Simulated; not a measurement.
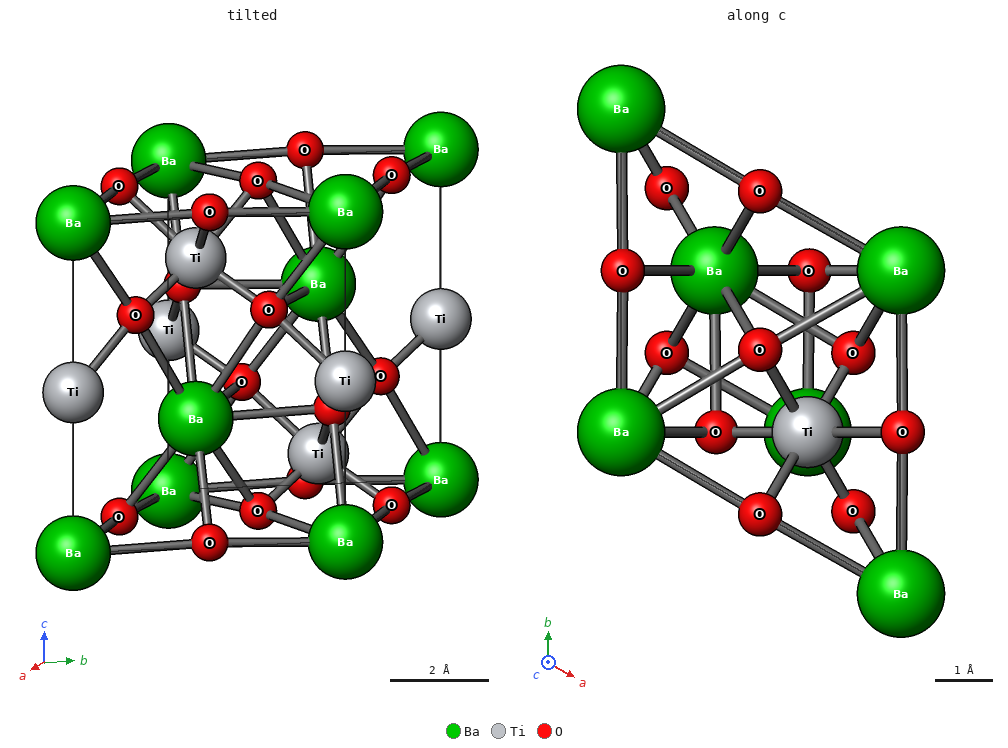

The image is a ball-and-stick drawing of a crystal, viewed slightly off an axis and along the c axis. Thin lines show the conventional unit cell, with boundary atoms drawn in all their periodic places. Cell: a = 5.68 Å, b = 5.68 Å, c = 6.99 Å, α = 90.00°, β = 90.00°, γ = 120.00°.

Starting structure: a structure as deposited in the Crystallography Open Database. Earlier steps of the study may have refined or changed the cell and positions. A calculation with the program used it as input.

**In words:**

The stoichiometry is BaTiO$_{3}$. Space group R3m (No. 160), lattice rhombohedral (trigonal R). Content of the cell: 3 Ba, 3 Ti, 9 O (Z = 3). Ba is linked to twelve O in a cuboctahedral arrangement at about 2.8 to 2.9 Å. Ti is linked to six O in a distorted octahedral arrangement at about 1.9 to 2.2 Å. The coordination shell of O holds four Ba and two Ti in a distorted octahedral arrangement (about 2.8 to 2.9 Å to Ba, 1.9 to 2.2 Å to Ti). The bonds build a three-dimensional framework.

Setup: DFT r2SCAN, scalar-relativistic, plane waves, PAW; plane waves up to 500 eV, k-points about 0.26 Å⁻¹ apart, Gaussian smearing of 0.02 eV, no spin polarisation.

**What is the electronic character?**

A semiconductor at this level, with a gap of 2.87 eV, indirect.

**How are the electrons shared out in a Bader analysis?**

Ba +1.58 e; Ti +2.29 e; O -1.29 e.

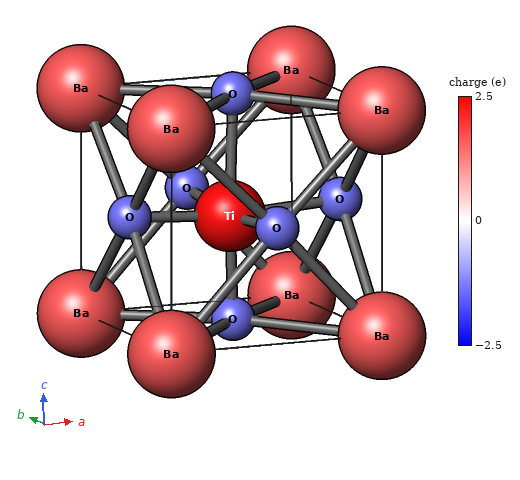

The atoms coloured by those charges. The run's cell of 5 atoms is drawn, so axes and origin can differ from the first picture.

**Do the forces and the stress vanish for this geometry?**

Yes. All forces vanish to within 0.01 eV/Å. The pressure is 0.0 GPa, close to zero.

Time and hardware: the r2SCAN single point behind this (5 atoms in its input) took 54 s of wall time on one thread of Intel Xeon 6975P-C (Granite Rapids), with a peak memory of 0.55 GiB. Command: `dft run input.yaml --threads 1 --pin off --max-ram 2560MiB --backend cpu --events-out ev --progress --plain --runs-dir out`. The host was shared, and the program was a development build.
